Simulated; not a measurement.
# Run report: WP$_{2}$, single-point calculation (part 1 of 2)

WP$_{2}$ (slab, 24 atoms in the cell), computed with DFT PBEsol, scalar-relativistic, plane waves, PAW, no spin polarisation.

The structure derives from an entry of the Crystallography Open Database. Figures and captions count atoms from 1; the log counts them from 0 in places.

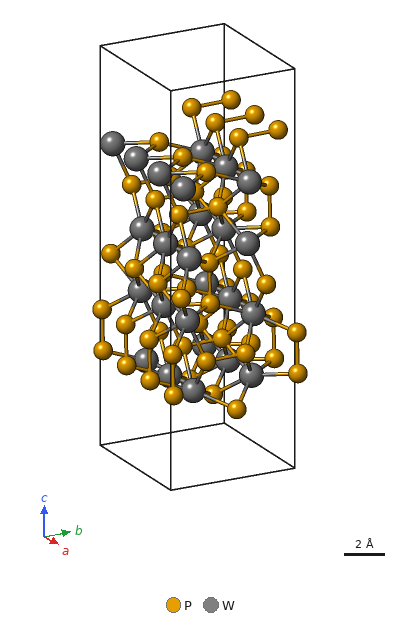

The structure as given in the input (ball-and-stick view of the 3 × 1 repeat of the cell, with the vacuum cut short, seen slightly off an axis).

### Summary

| quantity | value |
| --- | --- |
| outcome | converged |
| electrons treated | 192 |
| free energy | −93898.5741 eV |
| work function, top face | 5.44 eV |
| work function, bottom face | 4.78 eV |
| Fermi energy | 5.386 eV |
| gap on the k-point mesh | none (metallic) |
| work function (upper face) | 5.44 eV |
| largest force (length of the vector) | 1.709 eV/Å |
| hardware | 2 threads of Intel Xeon @ 2.50GHz (Skylake/Cascade Lake), 192 GiB of memory available, shared host |
| wall time | 3.6 min (CPU time 7.1 min) |
| peak memory | 2.3 GiB |

### Notes

Warnings of the run: the k-point mesh lowers the symmetry that the run can use; the exchange-correlation potential is rough where the density is thin. Spin–orbit coupling is left out, which matters for W.

### Input file
```yaml
crystal:
  lattice:
    - [3.149578018, 0.0, 0.0]
    - [-1.574789009, 7.4517204116, 0.0]
    - [0.0, 0.0, 28.9901388079]
  atoms:
    - { symbol: P, position: [0.7860242737, 0.5720485473, 0.2587086612] }
    - { symbol: W, position: [0.1691146071, 0.3382292142, 0.285458785] }
    - { symbol: W, position: [0.3835366769, 0.7670733539, 0.3017370159] }
    - { symbol: P, position: [0.0109447189, 0.0218894379, 0.3118560008] }
    - { symbol: P, position: [0.6738847132, 0.3477694265, 0.3516892026] }
    - { symbol: P, position: [0.8182912014, 0.6365824028, 0.3583296678] }
    - { symbol: P, position: [0.0070221368, 0.0140442736, 0.3863625515] }
    - { symbol: W, position: [0.3901124702, 0.7802249405, 0.4131126753] }
    - { symbol: W, position: [0.6045345401, 0.2090690801, 0.4293909062] }
    - { symbol: P, position: [0.2319425821, 0.4638851641, 0.4395098911] }
    - { symbol: P, position: [0.8948825764, 0.7897651527, 0.4793430929] }
    - { symbol: P, position: [0.0392890645, 0.078578129, 0.4859835582] }
    - { symbol: P, position: [0.2280199999, 0.4560399998, 0.5140164418] }
    - { symbol: W, position: [0.6111103333, 0.2222206667, 0.5407665656] }
    - { symbol: W, position: [0.8255324032, 0.6510648064, 0.5570447965] }
    - { symbol: P, position: [0.4529404452, 0.9058808904, 0.5671637814] }
    - { symbol: P, position: [0.1158804395, 0.231760879, 0.6069969832] }
    - { symbol: P, position: [0.2602869276, 0.5205738553, 0.6136374485] }
    - { symbol: P, position: [0.449017863, 0.8980357261, 0.6416703322] }
    - { symbol: W, position: [0.8321081965, 0.6642163929, 0.6684204559] }
    - { symbol: W, position: [0.0465302663, 0.0930605326, 0.6846986868] }
    - { symbol: P, position: [0.6739383083, 0.3478766166, 0.6948176717] }
    - { symbol: P, position: [0.3368783026, 0.6737566052, 0.7346508735] }
    - { symbol: P, position: [0.4812847908, 0.9625695815, 0.7412913388] }
basis:
  ecutwfc: 420
kpoints:
  mp_grid: { grid: [11, 5, 1] }
hamiltonian:
  xc: pbesol
scf:
  occupations: { method: gaussian, width: 0.1 }
output:
  forces: true
  stress: true
  eigenvalues: true
  write_density: true
  write_potential: true
  elf: true
  volumetric_format: npy
efield:
  axis: 3
  dipole_correction: true
```

Launched with:
```bash
dft run input.yaml --threads 2 --pin off --max-ram 5120MiB --backend cpu --events-out ev --progress --plain --runs-dir out
```

### What the program printed
```
Warning: crystal.symmetry: narrowed to the stabiliser of the k-point mesh — unitary ops 2 → 1; excluded 1 operation that carries a point of the 11×5×1 mesh (shift [0, 0, 0]) off the mesh (the run samples exactly the mesh kpoints.mp_grid names, as under crystal.symmetry.detect: false, and its converged state has the mesh's symmetry, not the crystal's; ε∞, the Born charges and the force constants of a linear response (`dielectric:` by the response, `phonons.method: dfpt`) are averaged over those of the crystal's operations that the state keeps within a tolerance, where `mesh_tensors`, `unaveraged_element` or `gamma_mean_max_change_ev_ang2` stands beside them; a row that `dielectric.field_direction` solves alone is averaged likewise, with nothing beside; a Γ-centred mesh of equal divisions is mapped onto itself by every operation and keeps the whole group, as does a half-shifted one under kpoints.further_shifts: images)
Engine: dft, x86_64-unknown-linux-gnu
Pseudopotentials: kind: paw
Pseudopotential: P, paw, valence charge 5, recommended cutoff 420 eV (normal), P.paw
Pseudopotential: W, paw, valence charge 14, recommended cutoff 420 eV (normal), W.paw
Functional definition: PBEsol
  exchange = pbesol_x
  correlation = pbesol_c
Crystal: 24 atoms, lattice volume = 680.392 Å³
Basis set: ecut = 420 eV, 13345 PW (Γ), exchange–correlation on 48×108×400 points (8 copies of the dense FFT grid, shifted against one another)
Bands: 120, of which v1, the nominal top of the filled ones, is band 96 counted from 1 (95 counted from 0)
Symmetry: 1 space group operations
k-points: 28 of 55 (time reversal used)
Non-local potential: P, projectors of the file, l = 0: 2, l = 1: 2, l = 2: 2
Non-local potential: W, projectors of the file, l = 0: 3, l = 1: 2, l = 2: 2, l = 3: 1
PAW form: soft (Blöchl's): semilocal exchange-correlation on the pseudo side does not see the compensation charge
PAW frozen core: P, regenerated for the run's functional, and the local potential with it (the file was generated under x = pbe(κ = 0.804, μ = 0.2195149727645171), c = pbe(β = 0.06672455060314922))
PAW frozen core: W, regenerated for the run's functional, and the local potential with it (the file was generated under x = pbe(κ = 0.804, μ = 0.2195149727645171), c = pbe(β = 0.06672455060314922))
PAW one-centre angular grid: P, 110 points (default); XC on 64 Gauss nodes
PAW one-centre angular grid: W, 590 points (default); XC on 64 Gauss nodes
Initial density: superposition of atomic densities (neutral atoms: chi_scale 0, normalization atom), corrected by the library's trained network
Initial wavefunctions: pseudopotential atomic-orbital guess
Functional: x = pbesol(κ = 0.804, μ = 0.12345679012345678), c = pbesol(β = 0.046)
SCF iter   1: F=—  HF=-93898.666459 eV  |F-HF|=—  |Δ(HF+E_count)|=         —  Δρ=6.75e-3  dr2=1.59e0  ethr=1.77e-3  p=-0.040 e·Å  D=-1.07e-2 V/Å  ΔV_dip=0.31 eV  dr2_dipole=6.04e-1  V_vac-E_F(+/−)=5.53/5.21 eV  ⟨swp⟩=9.1  Hψ=18819  notcnv=0  defer=8
efield: sawtooth ramp at fractional position 0.9500 (placed from the atoms, in the widest stretch of the axis that holds none; the zero of the levels goes with the place), width 0.1000; the density the first Hamiltonian is built on has a dipole p = -0.040 e·Å; the dipole correction subtracts the counter field D = -1.07e-2 V/Å, which shifts the + side's vacuum level by +0.31 eV against the − side's; the planar-averaged density in the ramp window peaks in size at 1.9e-5 e/Å³
preconditioner: auto → LDOS  [metal: Δε(μ)=0.009 eV  Ē_g=7.563 eV  σ=0.100 eV  W_gap=0.05  n_scr=112 (ndim 8)  ℏωp=16.1 eV  f_vac=0.430  D(μ)=11.72/eV (n_scr^D=56)  β→1.0]
SCF iter   2: F=—  HF=-93898.613257 eV  |F-HF|=—  |Δ(HF+E_count)|=   5.32e-2  Δρ=3.57e-3  dr2=2.35e-1  ethr=8.30e-4  p=-0.080 e·Å  D=-2.13e-2 V/Å  ΔV_dip=0.62 eV  dr2_dipole=2.63e-2  V_vac-E_F(+/−)=5.49/4.87 eV  ⟨swp⟩=2.9  Hψ=5502  notcnv=0  defer=451
SCF iter   3: F=—  HF=-93898.585097 eV  |F-HF|=—  |Δ(HF+E_count)|=   2.82e-2  Δρ=1.67e-3  dr2=7.59e-2  ethr=1.22e-4  p=-0.079 e·Å  D=-2.11e-2 V/Å  ΔV_dip=0.61 eV  dr2_dipole=1.11e-2  V_vac-E_F(+/−)=5.48/4.86 eV  ⟨swp⟩=2.0  Hψ=4786  notcnv=0  defer=451
SCF iter   4: F=—  HF=-93898.575790 eV  |F-HF|=—  |Δ(HF+E_count)|=   9.31e-3  Δρ=5.77e-4  dr2=1.32e-2  ethr=3.95e-5  p=-0.081 e·Å  D=-2.16e-2 V/Å  ΔV_dip=0.63 eV  dr2_dipole=3.01e-3  V_vac-E_F(+/−)=5.47/4.84 eV  ⟨swp⟩=2.8  Hψ=5133  notcnv=0  defer=451
SCF iter   5: F=—  HF=-93898.575225 eV  |F-HF|=—  |Δ(HF+E_count)|=   5.65e-4  Δρ=3.23e-4  dr2=3.56e-3  ethr=6.89e-6  p=-0.084 e·Å  D=-2.23e-2 V/Å  ΔV_dip=0.65 eV  dr2_dipole=6.68e-4  V_vac-E_F(+/−)=5.45/4.81 eV  ⟨swp⟩=2.3  Hψ=4546  notcnv=0  defer=451
SCF iter   6: F=—  HF=-93898.574789 eV  |F-HF|=—  |Δ(HF+E_count)|=   4.35e-4  Δρ=9.73e-5  dr2=2.45e-4  ethr=1.85e-6  p=-0.085 e·Å  D=-2.26e-2 V/Å  ΔV_dip=0.66 eV  dr2_dipole=5.58e-5  V_vac-E_F(+/−)=5.44/4.79 eV  ⟨swp⟩=2.1  Hψ=4549  notcnv=0  defer=451
SCF iter   7: F=—  HF=-93898.574773 eV  |F-HF|=—  |Δ(HF+E_count)|=   1.64e-5  Δρ=4.11e-5  dr2=3.66e-5  ethr=1.27e-7  p=-0.085 e·Å  D=-2.27e-2 V/Å  ΔV_dip=0.66 eV  dr2_dipole=7.75e-7  V_vac-E_F(+/−)=5.44/4.79 eV  ⟨swp⟩=2.2  Hψ=4750  notcnv=0  defer=451
SCF iter   8: F=—  HF=-93898.574110 eV  |F-HF|=—  |Δ(HF+E_count)|=   6.63e-4  Δρ=1.64e-5  dr2=6.06e-6  ethr=1.91e-8  p=-0.085 e·Å  D=-2.27e-2 V/Å  ΔV_dip=0.66 eV  dr2_dipole=1.73e-7  V_vac-E_F(+/−)=5.44/4.78 eV  ⟨swp⟩=2.3  Hψ=4896  notcnv=0  defer=174
SCF iter   9: F=—  HF=-93898.574110 eV  |F-HF|=—  |Δ(HF+E_count)|=   1.67e-8  Δρ=6.47e-6  dr2=1.00e-6  ethr=3.16e-9  p=-0.085 e·Å  D=-2.27e-2 V/Å  ΔV_dip=0.66 eV  dr2_dipole=2.31e-9  V_vac-E_F(+/−)=5.44/4.78 eV  ⟨swp⟩=2.0  Hψ=4529  notcnv=0  defer=174
SCF iter  10: F=—  HF=-93898.574110 eV  |F-HF|=—  |Δ(HF+E_count)|=   8.77e-8  Δρ=2.59e-6  dr2=1.58e-7  ethr=5.21e-10  p=-0.085 e·Å  D=-2.27e-2 V/Å  ΔV_dip=0.66 eV  dr2_dipole=1.24e-8  V_vac-E_F(+/−)=5.44/4.78 eV  ⟨swp⟩=2.1  Hψ=4699  notcnv=0  defer=174
SCF iter  11: F=-93898.574110 eV  HF=-93898.574110 eV  |F-HF|=2.41e-8  |Δ(HF+E_count)|=   7.55e-8  Δρ=1.11e-6  dr2=2.37e-8  ethr=5.21e-11  p=-0.085 e·Å  D=-2.27e-2 V/Å  ΔV_dip=0.66 eV  dr2_dipole=1.78e-9  V_vac-E_F(+/−)=5.44/4.78 eV  ⟨swp⟩=23.5  Hψ=32711  notcnv=0
SCF 1 converged in 11 iterations: F = -93898.574110 eV  dr2 = 2.37e-8
  greatest PAW one-centre occupation: 1.000 electrons in one spin orbital (limit 2), on the W atom at site 20 (counted from 0), in its partial waves of l = 0
```

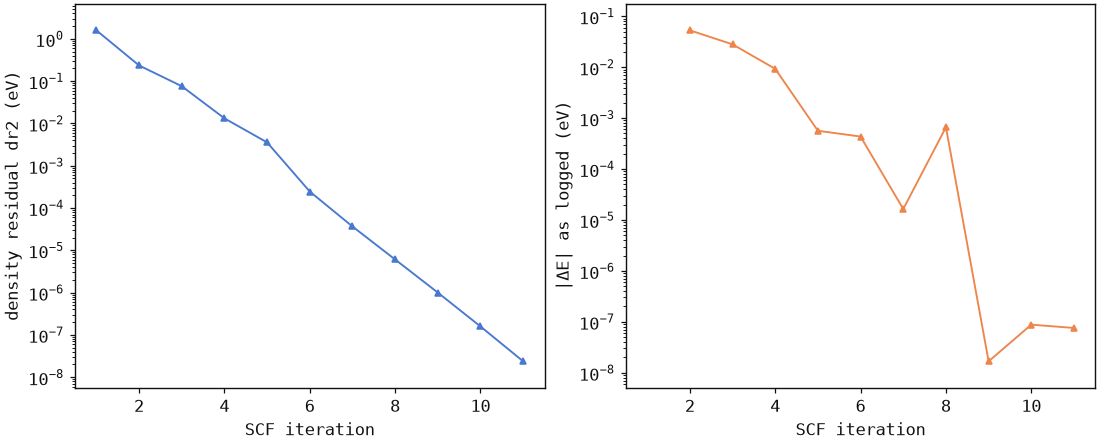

Convergence of the self-consistent field: density residual dr2 and size of the energy change against the SCF iteration. The residual falls at every step.

```
WARN: The output density's exchange-correlation potential varies sharply where the density is thin. Do not read a vacuum level from v_tot or v_xc, or from such a field of the output density. On a cell that repeats whose density bears no net charge and no dipole along the vacuum's axis use v_es (v_loc + v_h of the components); under efield.dipole_correction with no amplitude use v_es + v_field, which holds any external_charges[].barrier, or the levels of the report's work_function block, which leave it out; under a non-zero efield.amplitude the vacuum is tilted and has no level; on a cell that repeats and bears such a dipole with no correction it is tilted too, and efield.dipole_correction with no amplitude gives each side of its ramp a level where efield: is served; in a cell that repeats whose density bears a net charge (total_charge, or a fill off its count) it is curved and has none; of a slab under crystal.periodic whose density bears no net charge use v_es, which has a level on each side, short of where the two are joined; of another it falls or rises all the way out and has none; of a slab beside external_charges read slab_vacuum_level instead, which it has where they leave it neutral. The grid or the basis barely resolves most such structure, and the values can differ between equally converged runs; as a rule a tighter scf.convergence.dr2_threshold does not remove it. Where the density itself ripples (under the LDA too) a higher basis.ecutwfc lessens it. The files hold the spikes' plane waves up to the density's cutoff. Files: v_tot_of_output_density and the like, and their columns of v_z.tsv (output.write_potential); v_xc_of_output_density and the like, and their columns of v_comp_z.tsv (output.write_potential_components). Measured: with its Gaussian average of σ = 0.25 Å subtracted twice, the exchange-correlation potential is over 0.1 eV at 1 of the grid points where the equally averaged density (valence and model cores) is under 1e-3 e/Å³, and 0.103 eV at the most among them, at an averaged density of 6.4e-9 e/Å³. The input density's (outcome.potential() and, of a run that writes arrays, v_tot and v_xc) is over 0.1 eV, so measured, at 18 points of its own thin density, 0.145 eV at the most. See output.write_potential in the manual, Limitations
SCF converged after 11 iterations
Free energy (F): -93898.574110 eV
Harris-Foulkes:  -93898.574110 eV  (|F-HF|=2.41e-8)
Internal energy: -93898.513974 eV  (E = F + TS)
E sigma→0 (E₀):  -93898.544042 eV
Entropy (-TS):   -0.060137 eV (-2.506 meV/atom)
Fermi energy:    5.385509 eV
Dipole field:    D = -0.022727 V/Å  (p = -0.085457 e·Å, saw-weighted, corrected)
Work function:   Φ+ = 5.4431 eV   Φ− = 4.7842 eV
Levels:          The Fermi level and band energies are counted from a zero that moves with the ramp; work functions are not
--- Per-component energies (eV) ---
  E_band       = -2668.892255
  E_kinetic    = 4774.485704
  E_local      = -175094.281118  (includes V_loc(G=0)·N_el)
  E_nonlocal   = 568.122784
  E_hartree    = 85565.653761
  E_xc         = -3115.320987
  E_vxc        = -2903.269977  (∫ρ·V_xc dr)
  E_paw        = -76357.709110  (= ΣΔE_a)
  E_vpaw       = -1144.756059  (= ΣTr[D̂ρ^β])
  E_aug_tail   = -0.000429  (compensation charges beyond the density's cutoff)
  E_efield     = 0.000971  (sawtooth field / dipole correction)
  E_vefield    = -0.486311  (∫n·V_field dr)
  E_ewald      = 69758.022574
  E_core_change = 2.511875  (= ΣΔE_core)
  E_smearing   = -0.060137  (= −TS)
  E_closure    = 0.000000  (closes the sum)
  Σ components = -93898.574110   (vs F -93898.574110, Δ=0.00e0)
```
